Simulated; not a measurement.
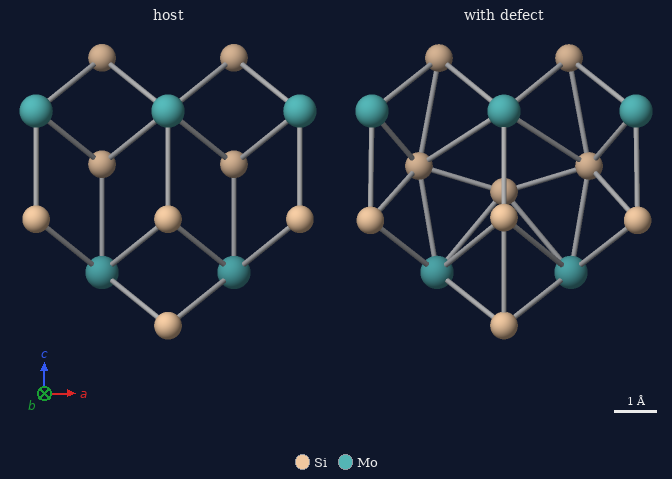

Left: perfect Si₂Mo. Right: the same region with one point defect, after relaxing the atoms in a supercell of 27 sites. A ball-and-stick model of the atoms within 4.6 Å of one point, in a slice 4.2 Å thick across the line of sight, seen along the b axis.

Computed with DFT PBE, scalar-relativistic, plane waves, PAW. Set-up: plane-wave cutoff 420 eV; k-point mesh 4 × 4 × 4; occupations gaussian; smearing width 0.1 eV; no spin polarisation. The cell is small and the k-mesh coarse, so the numbers are rough. The axes drawn are those of the host's conventional cell.

> What kind of defect was made?

An extra silicon atom is put between the host's atoms (an interstitial).

The charge state of the cell is 0.

> What does the relaxation do around it?

The Si atom starts at a place that has, in the undisturbed host, about 4 Si at 1.74 Å around it and ends with 4 Si at 2.17 Å, 4 Mo at 2.56 Å. Of the host's atoms, a silicon atom moves furthest from its site, by 0.47 Å. Relaxing the atoms from the host's sites lowers the energy by 13.14 eV. At a tolerance of 0.02 Å the relaxed supercell has space group I-4m2.

Wall times, where recorded: PBE single point (27 atoms), 13 s; PBE relaxation (28 atoms), 2.7 min. They ran on 4 threads of Arm Neoverse V1. The times give a sense of scale, and aren't a controlled comparison. The machines were shared, so the times are rough. The program was a development build.
